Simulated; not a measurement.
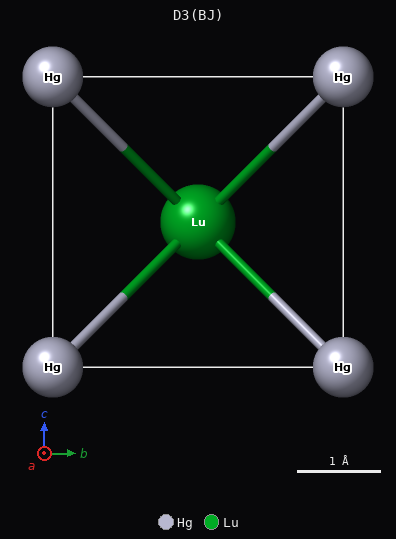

A crystal of LuHg (set up in Pm-3m), relaxed (cell and atoms) with several dispersion corrections. The picture shows the result with D3(BJ). Style: ball-and-stick. Shown: the cell of the calculation, along the a axis.

Computed with an electronic-structure code: PBEsol, built-in PAW. Settings: plane-wave cutoff 420 eV; k-point mesh 7 × 7 × 7; occupations fermi-dirac; smearing width 0.05 eV; no spin polarisation; cell and atoms relaxed; force threshold 0.01 eV/Å.

```tsv
dispersion correction	volume (Å³/atom)	a (Å)
D3(BJ)	22.164	3.539
D4	?	?
D3(BJ)-ATM	22.308	3.547
none	23.097	3.588
```

Q: Fill in the missing row.

A: With D4 the volume falls between D3(BJ)-ATM (22.308) and none (23.097). The calculation gives 22.688 Å³/atom (a = 3.567 Å). In order of volume: D3(BJ) < D3(BJ)-ATM < D4 < none; the spread is 4.2 %.

Whether another phase lies lower wasn't checked.

Run times: 4 timed runs behind this (inputs of 2 atoms) needed 4 to 5.3 s of wall time each, on 2 threads of Arm Neoverse V2. The hosts were shared with other jobs. The program was a development build.
